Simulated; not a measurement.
Hf

```cif
data_structure
_symmetry_space_group_name_H-M 'P 1'
_symmetry_Int_Tables_number 1
_cell_length_a 3.1992
_cell_length_b 3.1992
_cell_length_c 5.0443
_cell_angle_alpha 90.000
_cell_angle_beta 90.000
_cell_angle_gamma 120.000
_cell_volume 44.71
loop_
_atom_site_label
_atom_site_type_symbol
_atom_site_fract_x
_atom_site_fract_y
_atom_site_fract_z
_atom_site_occupancy
Hf1 Hf 0.33333 0.66667 0.25000 1
Hf2 Hf 0.66667 0.33333 0.75000 1
```

Space group P6₃/mmc.

Level of theory: DFT r2SCAN, scalar-relativistic, plane waves, PAW.

**Predict the valence pseudo-density and electron localisation function between the atoms.**

Hf–Hf (3.13 Å): ρ is about 0.19 e/Å³ halfway; the ELF is about 0.20 at the midpoint (no localised pair shows between them).
The ELF has a maximum of about 0.75 in the space between the atoms, on no atom or two-centre bond.

**Does the calculation give a band gap?**

It has no gap at the Fermi level at this level of theory.

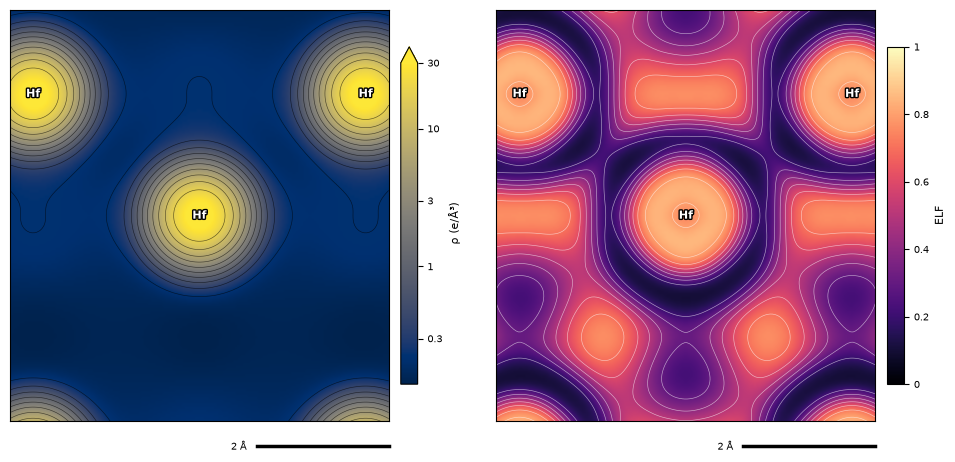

Computed valence pseudo-density and electron localisation function on the (110) plane of the conventional cell, in this order. 

Run time: a run of the r2SCAN cell relaxation behind this (2 atoms in its input) took 2.2 min (wall time) on one thread of virtual AMD Turin (Zen 5), with a peak memory of 0.69 GiB. Launch command: `dft run input.yaml --threads 1 --pin off --max-ram 2560MiB --backend cpu --events-out ev --progress --plain --runs-dir out`. The host was shared, and the program was a development build.
